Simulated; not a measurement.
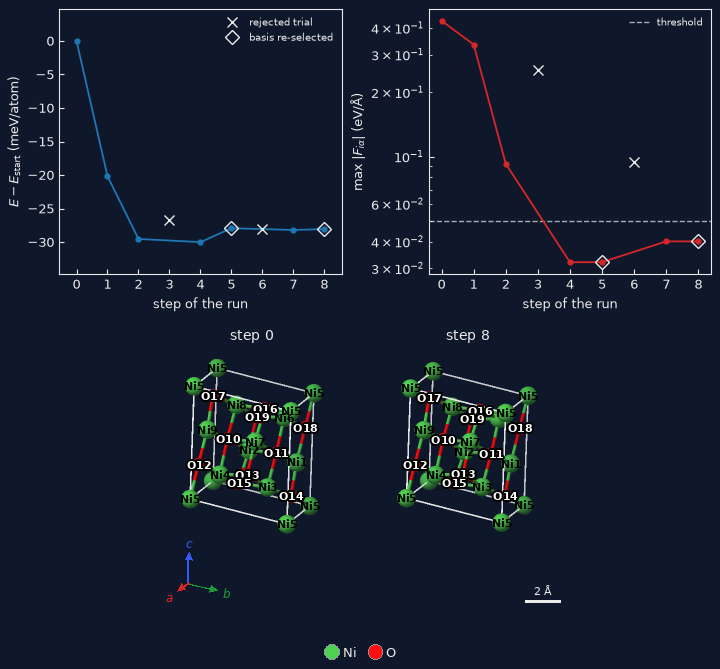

First and last geometry of a relaxation of crystalline Ni₉O₁₀ (set up in P-1) (coarse preliminary run), with the history of the run. The picture is a ball-and-stick view of the cell of the calculation, seen slightly off an axis.

Computed with DFT PBEsol, scalar-relativistic, plane waves, PAW. (plane-wave cutoff 420 eV; k-point mesh 4 × 4 × 4; occupations gaussian; smearing width 0.1 eV; collinear spin; cell and atoms relaxed; force threshold 0.05 eV/Å; at most 80 steps)

**Read the history and describe the run.**

It converged. After 4 accepted moves (8 points after the start) the energy has fallen by 28.1 meV per atom. Largest force component: 0.43 eV/Å at the start, 0.04 eV/Å at the end. The pressure goes from −12.01 to −0.02 GPa. The line search rejected the trial steps at points 3, 6 of the run, counted from 0. The SCF was repeated twice at an unchanged geometry on a basis and grid sized afresh for the cell, which shifted the energy by 2.1 meV per atom at most. The largest moves relative to the cell, 0.048 Å, are those of O10 and O11. O10 goes roughly along [−3 −1 1]. By element the largest moves are O 0.048 Å, Ni 0.039 Å. Cell: a 5.097 → 4.997 Å (−2.0 %), b 5.892 → 5.785 Å (−1.8 %), c 6.646 → 6.463 Å (−2.8 %), α 102.8° → 102.7°, β 97.9° → 97.1°, γ 106.9° → 107.1°. Volume −6.2 %. Some distances before and after: Ni5–O12 2.103 → 2.008 Å, Ni1–O14 2.058 → 1.967 Å, Ni4–O17 2.106 → 2.017 Å, Ni2–O15 2.070 → 1.988 Å. Among the angles between lasting bonds that change: O10–Ni1–O13 173.6° → 169.8°, Ni1–O13–Ni4 171.0° → 167.8°, O10–Ni2–O13 172.5° → 169.5°. The space group stays P-1 (No. 2). The run may lie on a higher electronic state than the lowest, so the end point isn't shown to be the ground-state structure.

```tsv
step	E − E(0), meV/atom	largest force component, eV/Å	pressure, GPa	volume, Å³/atom	note
0	0.00	0.4323	-12.01	9.568	
1	-20.18	0.3348	-6.38	9.272	
2	-29.53	0.0925	1.19	8.942	
3	-26.74	0.2545	-0.95	9.066	rejected
4	-30.01	0.0320	-0.13	9.002	
5	-27.93	0.0321	-0.47	9.002	same geometry, new basis
6	-28.10	0.0944	0.32	8.959	rejected
7	-28.19	0.0401	-0.01	8.974	
8	-28.06	0.0401	-0.02	8.974	same geometry, new basis
```

Timing: the PBEsol cell relaxation behind this (19 atoms in its input) took 8.8 min on 4 threads of virtual AMD Turin (Zen 5), with a peak memory of 1.9 GiB. Launch command: `dft run input.yaml --threads 4 --pin off --max-ram 10240MiB --backend cpu --events-out ev --progress --plain --runs-dir out`. The host was shared, and the program was a development build.
